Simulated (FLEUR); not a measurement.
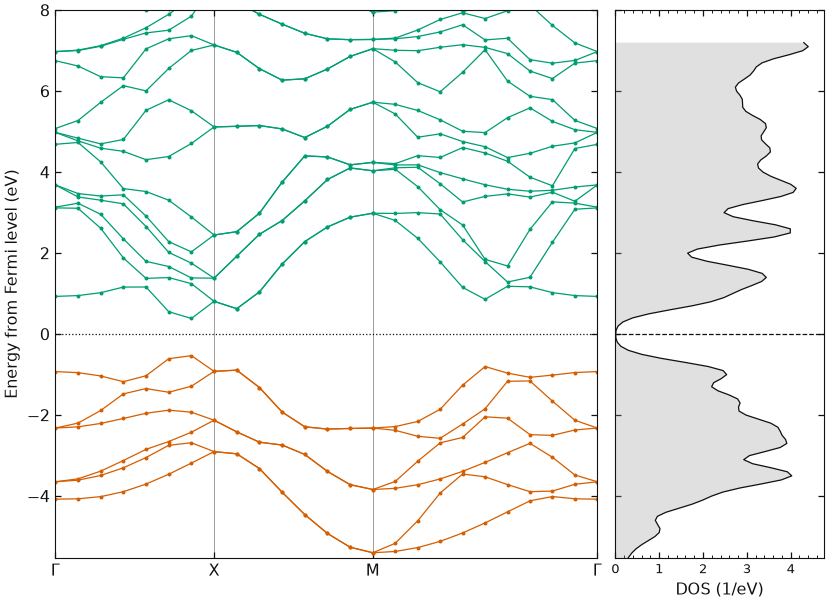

Band structure and density of states. Energies are counted from the Fermi level. The DOS curve is built from the levels of the k mesh with Gaussians 0.55 eV wide, which also blur the band edges; ripples of that width can come from the mesh.

System: a single layer of SnSe, 4 atoms in the cell.

```cif
data_structure
_symmetry_space_group_name_H-M 'P 1'
_symmetry_Int_Tables_number 1
_cell_length_a 4.2853
_cell_length_b 4.2853
_cell_length_c 10.9907
_cell_angle_alpha 90.000
_cell_angle_beta 90.000
_cell_angle_gamma 90.000
_cell_volume 201.83
loop_
_atom_site_label
_atom_site_type_symbol
_atom_site_fract_x
_atom_site_fract_y
_atom_site_fract_z
_atom_site_occupancy
Sn1 Sn 0.00000 0.50000 0.62777 1
Sn2 Sn 0.50000 0.00000 0.37223 1
Se1 Se 0.00000 0.50000 0.38396 1
Se2 Se 0.50000 0.00000 0.61604 1
```

Computed with FLEUR MaX-R8.1 (later development tree): LDA, all-electron, no spin polarisation, no spin-orbit coupling, 6×6×3 k mesh, Fermi-Dirac smearing of 0.05 eV.

Question: Read off the fundamental gap and say whether it is direct.

Answer: The bands leave a gap. The gap along this path is 0.92 eV and direct: both edges lie between Γ and X.

Question: How much do the top valence band and the lowest conduction band disperse along the path?

Answer: The top valence band spans 1.8 eV and the lowest conduction band 2.6 eV.

Question: What are the direct gaps at X, Γ and M?

Answer: The direct gaps are 1.73 eV at X, 1.86 eV at Γ and 5.31 eV at M.

Spin-orbit coupling is left out, which matters for Sn and Se. LDA, GGA and most meta-GGA functionals understate gaps.

The LDA band structure behind this (4 atoms in its input) took 8.2 min (wall time) on one thread of Intel Xeon 6975P-C (Granite Rapids). The command was `inpgen -f crystal.txt -profile fastHighL; fleur_MPI; fleur_MPI (bands)`. The host was shared with other jobs.
